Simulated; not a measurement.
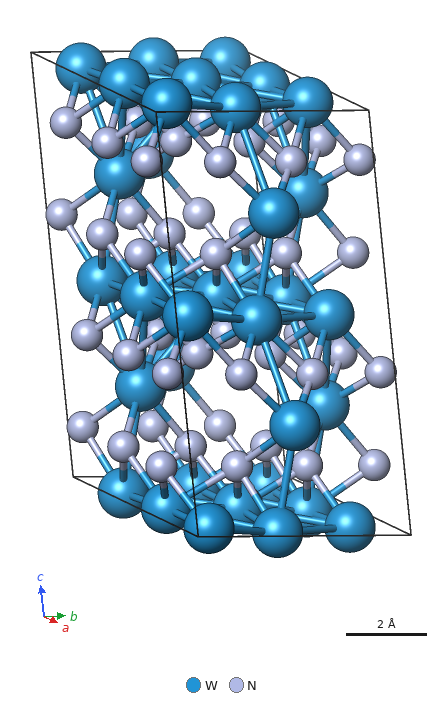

*The structure as given in the input (ball-and-stick view of the cell of the calculation, seen slightly off an axis).*

Single-point calculation of W2N3 (part 1 of 2)

- system: W2N3 (60 atoms in the cell)
- method: DFT PBE, scalar-relativistic, plane waves, PAW, no spin polarisation

The structure derives from a Materials Project entry.

Log
```
Warning: the atoms were moved onto the symmetric positions of the space group found under crystal.symmetry.tolerance 1.0e-5 (fractional; no operation is sought that the atoms, as they stand in a round, miss by more than twice it, and no atom is moved by as much as it), and the run uses the moved positions. Before a round's move an operation carried an atom to 9.96e-6 Å from where it should land, the largest such distance. Atom 4 (counting from 0) moved farthest, by 6.26e-6 Å; the longest move in fractions of the cell, of whichever atom, is 0.06 of the tolerance, in 1 round. To run the atoms as typed, lower crystal.symmetry.tolerance until the operations that they miss are no longer found, or set crystal.symmetry.detect: false (a key that needs symmetry detection or time reversal refuses this as the deck is read). The positions used, in the order of the run's atom list: position: [0.22522866666666672, 0.4440811666666667, 0.004536]; position: [0.22522866666666672, 0.4440811666666667, 0.504536]; position: [0.558562, 0.11074783333333335, 0.004536]; position: [0.558562, 0.11074783333333335, 0.504536]; position: [0.8918953333333333, 0.7774145000000001, 0.004536]; position: [0.8918953333333333, 0.7774145000000001, 0.504536]; position: [0.21500933333333333, 0.10750466666666672, 0.492143]; position: [0.21500933333333333, 0.10750466666666672, 0.992143]; position: [0.5483426666666666, 0.7741713333333334, 0.492143]; position: [0.5483426666666666, 0.7741713333333334, 0.992143]; position: [0.881676, 0.440838, 0.492143]; position: [0.881676, 0.440838, 0.992143]; position: [0.22522866666666672, 0.7811475000000001, 0.004536]; position: [0.22522866666666672, 0.7811475000000001, 0.504536]; position: [0.558562, 0.4478141666666667, 0.004536]; position: [0.558562, 0.4478141666666667, 0.504536]; position: [0.8918953333333333, 0.11448083333333332, 0.004536]; position: [0.8918953333333333, 0.11448083333333332, 0.504536]; position: [0.0054406666666666536, 0.5027203333333333, 0.260696]; position: [0.0054406666666666536, 0.5027203333333333, 0.760696]; position: [0.338774, 0.16938700000000007, 0.260696]; position: [0.338774, 0.16938700000000007, 0.760696]; position: [0.6721073333333334, 0.8360536666666667, 0.260696]; position: [0.6721073333333334, 0.8360536666666667, 0.760696]; position: [0.2707906666666666, 0.6353953333333334, 0.374932]; position: [0.2707906666666666, 0.6353953333333334, 0.874932]; position: [0.604124, 0.302062, 0.374932]; position: [0.604124, 0.302062, 0.874932]; position: [0.9374573333333334, 0.9687286666666668, 0.374932]; position: [0.9374573333333334, 0.9687286666666668, 0.874932]; position: [0.28101, 0.307006, 0.373566]; position: [0.28101, 0.307006, 0.873566]; position: [0.6143433333333332, 0.9736726666666667, 0.373566]; position: [0.6143433333333332, 0.9736726666666667, 0.873566]; position: [0.9476766666666666, 0.6403393333333334, 0.373566]; position: [0.9476766666666666, 0.6403393333333334, 0.873566]; position: [0.28101, 0.9740040000000001, 0.373566]; position: [0.28101, 0.9740040000000001, 0.873566]; position: [0.6143433333333332, 0.6406706666666667, 0.373566]; position: [0.6143433333333332, 0.6406706666666667, 0.873566]; position: [0.9476766666666666, 0.30733733333333335, 0.373566]; position: [0.9476766666666666, 0.30733733333333335, 0.873566]; position: [0.051811, 0.6840593333333334, 0.125281]; position: [0.051811, 0.6840593333333334, 0.625281]; position: [0.38514433333333337, 0.350726, 0.125281]; position: [0.38514433333333337, 0.350726, 0.625281]; position: [0.7184776666666667, 0.017392666666666633, 0.125281]; position: [0.7184776666666667, 0.017392666666666633, 0.625281]; position: [0.06421766666666663, 0.032108833333333385, 0.126464]; position: [0.06421766666666663, 0.032108833333333385, 0.626464]; position: [0.397551, 0.6987755000000001, 0.126464]; position: [0.397551, 0.6987755000000001, 0.626464]; position: [0.7308843333333332, 0.3654421666666667, 0.126464]; position: [0.7308843333333332, 0.3654421666666667, 0.626464]; position: [0.051811, 0.3677516666666667, 0.125281]; position: [0.051811, 0.3677516666666667, 0.625281]; position: [0.38514433333333337, 0.03441833333333337, 0.125281]; position: [0.38514433333333337, 0.03441833333333337, 0.625281]; position: [0.7184776666666667, 0.7010850000000001, 0.125281]; position: [0.7184776666666667, 0.7010850000000001, 0.625281]; The lattice was moved too: crystal.lattice keeps the space group found at crystal.symmetry.tolerance 1.0e-5 only nearly: the operation that it misses by the most changes a squared length by the fraction 1.40e-7. The run uses the lattice that is a stretch of the typed one, with no rotation, onto the one that keeps every operation to a double's rounding (on a very oblique basis the stretch itself rounds by more); the deck's lattice vector that moved farthest moved by 3.02e-7 Å. To run the lattice as typed, set crystal.symmetry.tolerance under 1.40e-7, the least fraction by which an operation that the lattice misses changes a squared length (the same key also sets how far an atom may lie from its image, so lowering it can lose operations that the atoms keep only within it), or set crystal.symmetry.detect: false, as for the atoms. crystal.lattice made exact, in Å and degrees: [[7.505040856568435, -4.305839749999998, -4.7561949579081664e-8], [2.868631561446553e-7, 8.611678999999995, 9.512390744260243e-8], [-3.369379, 6.617444900424221e-23, 10.160965]]. Pasted over the deck's crystal.lattice, beside positions in fractional coordinates, it runs the same cell (given as lengths and angles, that cell in the form's own orientation, a rigid turn of the misfit's size from the one run here, for which a checkpoint.post_process_only pass over this run's state can be refused: where this run relaxes nothing, give such a pass this deck's own crystal.lattice, as typed; behind a relaxation, as crystal.lattice, the state's own cell, identity.cell in its checkpoint.json), and a matrix so pasted ends this notice, except on a very skew basis of the lattice, where the rounding of the pasted numbers themselves can read as a misfit: the cell is then moved again, and that move is told again. The lattice as run is in this notice's lattice.as_run_ang field (Run.prep()["deck_notices"] in Python, the deck_notice line of an events file, deck_notices of dft run --dry-run=json, or deck_notices in record.json in the deck's checkpoint.write directory).
Engine: dft, aarch64-unknown-linux-gnu
Pseudopotentials: kind: paw
Pseudopotential: W, paw, valence charge 14, recommended cutoff 420 eV (normal), W.paw
Pseudopotential: N, paw, valence charge 5, recommended cutoff 420 eV (normal), N.paw
Functional definition: PBE
  parameter kappa = 0.804
  parameter beta = 0.06672455060314922
  exchange = pbe_x(kappa = kappa, mu = beta*pi^2/3)
  correlation = pbe_c(beta = beta)
Crystal: 60 atoms, lattice volume = 656.713 Å³
Basis set: ecut = 420 eV, 12829 PW (Γ), exchange–correlation on 120×120×144 points (8 copies of the dense FFT grid, shifted against one another)
Bands: 318, of which v1, the nominal top of the filled ones, is band 258 counted from 1 (257 counted from 0)
Symmetry: 12 space group operations
Space group: Cm (ITA 8), of the structure as read, at distance tolerance 8.7e-5 Å
k-points: 3 of 4
Non-local potential: W, projectors of the file, l = 0: 3, l = 1: 2, l = 2: 2, l = 3: 1
Non-local potential: N, projectors of the file, l = 0: 2, l = 1: 2, l = 2: 1
PAW form: soft (Blöchl's): semilocal exchange-correlation on the pseudo side does not see the compensation charge
PAW one-centre angular grid: W, 590 points (default); XC on 64 Gauss nodes
PAW one-centre angular grid: N, 110 points (default); XC on 64 Gauss nodes
Initial density: superposition of atomic densities (neutral atoms: chi_scale 0, normalization atom), corrected by the library's trained network
Initial wavefunctions: pseudopotential atomic-orbital guess
Functional: x = pbe(κ = 0.804, μ = 0.2195149727645171), c = pbe(β = 0.06672455060314922)
SCF iter   1: F=—  HF=-263086.994211 eV  |F-HF|=—  |Δ(HF+E_count)|=         —  Δρ=1.60e-2  dr2=3.54e0  ethr=1.77e-3  ⟨swp⟩=7.0  Hψ=3823  notcnv=0  defer=52
preconditioner: auto → Resta (q_TF=auto, 2.621 Å⁻¹)  ε∞=8.3  [insulator: Δε(μ)=0.285 eV  Ē_g=9.648 eV  σ=0.050 eV  W_gap=1.00  n_scr=208 (ndim 8)  ℏωp=26.1 eV  f_vac=0.026  D(μ)=0.00/eV (n_scr^D=0)  ε∞_Penn≈8.3]
SCF iter   2: F=—  HF=-263086.482910 eV  |F-HF|=—  |Δ(HF+E_count)|=   5.11e-1  Δρ=5.52e-3  dr2=1.03e-1  ethr=6.86e-4  ⟨swp⟩=2.0  Hψ=1133  notcnv=0  defer=146
SCF iter   3: F=—  HF=-263086.498246 eV  |F-HF|=—  |Δ(HF+E_count)|=   1.53e-2  Δρ=2.99e-3  dr2=3.22e-2  ethr=2.00e-5  ⟨swp⟩=2.0  Hψ=1185  notcnv=0  defer=89
automatic band count: iteration 3 solves 299 bands in place of 318: the levels show a gap, and the empty bands left out lie too high to hold charge; the band table lists the bands solved (type scf.n_extra_bands for more)
SCF iter   4: F=—  HF=-263086.504457 eV  |F-HF|=—  |Δ(HF+E_count)|=   6.21e-3  Δρ=8.37e-4  dr2=6.33e-3  ethr=6.23e-6  ⟨swp⟩=2.0  Hψ=1581  notcnv=0  defer=89
SCF iter   5: F=—  HF=-263086.503426 eV  |F-HF|=—  |Δ(HF+E_count)|=   1.03e-3  Δρ=2.31e-4  dr2=3.76e-4  ethr=1.23e-6  ⟨swp⟩=2.0  Hψ=1269  notcnv=0  defer=89
SCF iter   6: F=—  HF=-263086.503352 eV  |F-HF|=—  |Δ(HF+E_count)|=   7.39e-5  Δρ=1.16e-4  dr2=1.33e-4  ethr=7.28e-8  ⟨swp⟩=2.0  Hψ=1582  notcnv=0  defer=89
SCF iter   7: F=—  HF=-263086.503337 eV  |F-HF|=—  |Δ(HF+E_count)|=   1.49e-5  Δρ=3.69e-5  dr2=1.45e-5  ethr=2.59e-8  ⟨swp⟩=2.0  Hψ=1255  notcnv=0  defer=89
SCF iter   8: F=—  HF=-263086.502546 eV  |F-HF|=—  |Δ(HF+E_count)|=   7.91e-4  Δρ=1.46e-5  dr2=2.14e-6  ethr=2.81e-9  ⟨swp⟩=2.0  Hψ=1506  notcnv=0  defer=89
SCF iter   9: F=—  HF=-263086.502547 eV  |F-HF|=—  |Δ(HF+E_count)|=   8.09e-7  Δρ=7.48e-6  dr2=5.36e-7  ethr=4.14e-10  ⟨swp⟩=2.3  Hψ=1295  notcnv=0  defer=89
SCF iter  10: F=—  HF=-263086.502547 eV  |F-HF|=—  |Δ(HF+E_count)|=  2.91e-10  Δρ=4.01e-6  dr2=1.26e-7  ethr=1.04e-10  ⟨swp⟩=2.0  Hψ=1293  notcnv=0  defer=89
SCF iter  11: F=-263086.502547 eV  HF=-263086.502547 eV  |F-HF|=6.98e-10  |Δ(HF+E_count)|=   1.03e-8  Δρ=1.30e-6  dr2=1.25e-8  ethr=1.94e-11  ⟨swp⟩=12.3  Hψ=3469  notcnv=0
SCF 1 converged in 11 iterations: F = -263086.502547 eV  dr2 = 1.25e-8
  greatest PAW one-centre occupation: 1.000 electrons in one spin orbital (limit 2), on the W atom at site 23 (counted from 0), in its partial waves of l = 0
```

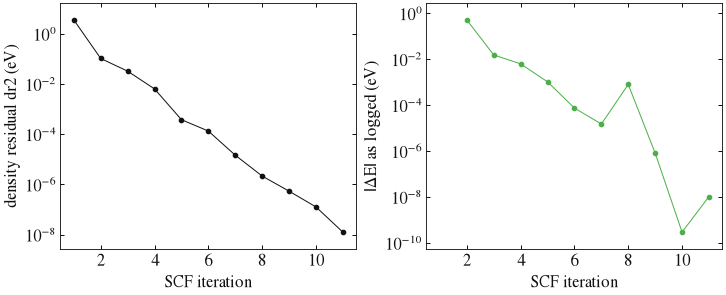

*Convergence of the self-consistent field: density residual dr2 and size of the energy change against the SCF iteration.*

The residual falls at every step.

```
SCF converged after 11 iterations
Free energy (F): -263086.502547 eV
Harris-Foulkes:  -263086.502547 eV  (|F-HF|=6.98e-10)
Internal energy: -263086.502540 eV  (E = F + TS)
E sigma→0 (E₀):  -263086.502544 eV
Entropy (-TS):   -0.000007 eV (-0.000 meV/atom)
Fermi energy:    16.770488 eV
--- Per-component energies (eV) ---
  E_band       = -3000.885560
  E_kinetic    = 15526.006536
  E_local      = -29090.780851  (includes V_loc(G=0)·N_el)
  E_nonlocal   = 1613.241853
  E_hartree    = 10554.347796
  E_xc         = -8578.986189
  E_vxc        = -8492.146008  (∫ρ·V_xc dr)
  E_paw        = -210062.497835  (= ΣΔE_a)
  E_vpaw       = -3665.904745  (= ΣTr[D̂ρ^β])
  E_aug_tail   = 0.002357  (compensation charges beyond the density's cutoff)
  E_ewald      = -43047.836208
  E_smearing   = -0.000007  (= −TS)
  E_closure    = 0.000000  (closes the sum)
  Σ components = -263086.502547   (vs F -263086.502547, Δ=0.00e0)
--- Forces (eV/Å), atoms counted from 1 ---
  atom   1  W      0.03280236     0.02398866    -0.12880125
  atom   2  W      0.03280236     0.02398866    -0.12880125
  atom   3  W      0.03280236     0.02398866    -0.12880125
  atom   4  W      0.03280236     0.02398866    -0.12880125
  atom   5  W      0.03280236     0.02398866    -0.12880125
  atom   6  W      0.03280236     0.02398866    -0.12880125
  atom   7  W     -0.06624353     0.00000000    -0.14347571
  atom   8  W     -0.06624353     0.00000000    -0.14347571
  atom   9  W     -0.06624353     0.00000000    -0.14347571
  atom  10  W     -0.06624353     0.00000000    -0.14347571
  atom  11  W     -0.06624353     0.00000000    -0.14347571
  atom  12  W     -0.06624353     0.00000000    -0.14347571
  atom  13  W      0.03280236    -0.02398865    -0.12880125
  atom  14  W      0.03280236    -0.02398865    -0.12880125
  atom  15  W      0.03280236    -0.02398865    -0.12880125
  atom  16  W      0.03280236    -0.02398865    -0.12880125
  atom  17  W      0.03280236    -0.02398865    -0.12880125
  atom  18  W      0.03280236    -0.02398865    -0.12880125
  atom  19  W      0.03230259    -0.00000000     0.11496137
  atom  20  W      0.03230259    -0.00000000     0.11496137
  atom  21  W      0.03230259    -0.00000000     0.11496137
  atom  22  W      0.03230259    -0.00000000     0.11496137
  atom  23  W      0.03230259    -0.00000000     0.11496137
  atom  24  W      0.03230259    -0.00000000     0.11496137
  atom  25  N      0.26068664    -0.00000001     0.12782777
  atom  26  N      0.26068664    -0.00000001     0.12782777
  atom  27  N      0.26068664    -0.00000001     0.12782777
  atom  28  N      0.26068664    -0.00000001     0.12782777
  atom  29  N      0.26068664    -0.00000001     0.12782777
  atom  30  N      0.26068664    -0.00000001     0.12782777
  atom  31  N     -0.16027381     0.16023333     0.05106200
  atom  32  N     -0.16027381     0.16023333     0.05106200
  atom  33  N     -0.16027381     0.16023333     0.05106200
  atom  34  N     -0.16027381     0.16023333     0.05106200
  atom  35  N     -0.16027381     0.16023333     0.05106200
  atom  36  N     -0.16027381     0.16023333     0.05106200
  atom  37  N     -0.16027382    -0.16023332     0.05106199
  atom  38  N     -0.16027382    -0.16023332     0.05106199
  atom  39  N     -0.16027382    -0.16023332     0.05106199
  atom  40  N     -0.16027382    -0.16023332     0.05106199
  atom  41  N     -0.16027382    -0.16023332     0.05106199
  atom  42  N     -0.16027382    -0.16023332     0.05106199
  atom  43  N      0.06048346     0.04448239     0.02062822
  atom  44  N      0.06048346     0.04448239     0.02062822
  atom  45  N      0.06048346     0.04448239     0.02062822
  atom  46  N      0.06048346     0.04448239     0.02062822
  atom  47  N      0.06048346     0.04448239     0.02062822
  atom  48  N      0.06048346     0.04448239     0.02062822
  atom  49  N     -0.09277357     0.00000000     0.01490120
  atom  50  N     -0.09277357     0.00000000     0.01490120
  atom  51  N     -0.09277357     0.00000000     0.01490120
  atom  52  N     -0.09277357     0.00000000     0.01490120
  atom  53  N     -0.09277357     0.00000000     0.01490120
  atom  54  N     -0.09277357     0.00000000     0.01490120
  atom  55  N      0.06048346    -0.04448239     0.02062822
  atom  56  N      0.06048346    -0.04448239     0.02062822
  atom  57  N      0.06048346    -0.04448239     0.02062822
  atom  58  N      0.06048346    -0.04448239     0.02062822
  atom  59  N      0.06048346    -0.04448239     0.02062822
  atom  60  N      0.06048346    -0.04448239     0.02062822
  max |Σ_I F_I| component: 4.47e-5 eV/Å
--- Band table (eV) ---
```

Time and hardware: the run behind this (60 atoms in its input) needed 18 s (wall time) on 8 threads of Arm Neoverse N1, with a peak memory of 2.9 GiB. The host was shared, so the time is rough. The program was a development build.
